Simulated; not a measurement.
A periodic structure is given below.

Space group Pnma (No. 62). a = 5.249 Å, b = 3.167 Å, c = 5.905 Å, α = 90.00°, β = 90.00°, γ = 90.00°
```
atom  site  symmetry       x       y       z
  Mn    4c       .m.  0.9950  0.7500  0.2000
   P    4c       .m.  0.8100  0.7500  0.5700
```

What does this file describe?

Chemical formula MnP. The atoms follow space group Pnma (No. 62); the Bravais lattice is primitive orthorhombic. It has 8 atoms to the cell (4 Mn, 4 P). Each Mn atom is coordinated by six P at 2.30 to 2.39 Å. Each P atom is coordinated by six Mn at 2.30 to 2.39 Å. Some metal-metal contacts may not be counted. The bonds build a three-dimensional framework.

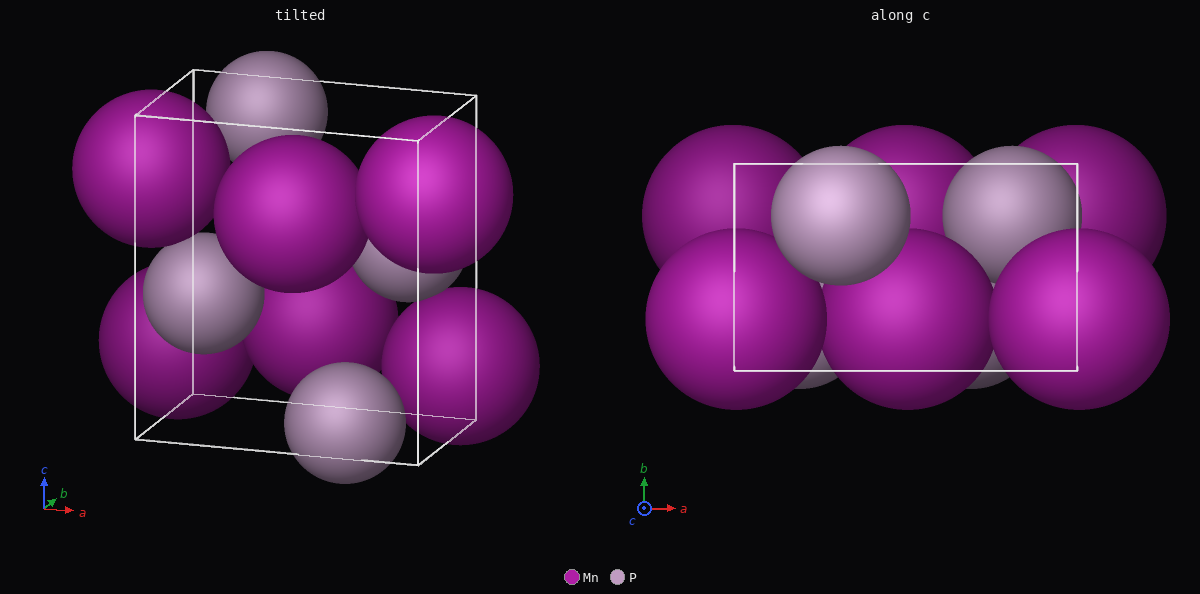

The image is a space-filling drawing of a crystal, viewed slightly off an axis and along the c axis. The frame is the conventional unit cell; atoms at its boundary are shown with their periodic copies.

The structure was taken from a structure as deposited in the Crystallography Open Database. Earlier steps of the study may have refined or changed the cell and positions. It went into a calculation with the program.

At this level of theory the cell isn't at rest (compressed, at 21 GPa), so its distances can differ from those at equilibrium, the more so the softer the solid.

The run behind this (8 atoms in its input) took 11 s (wall time) on 2 threads (processor not recorded). The program was a development build.
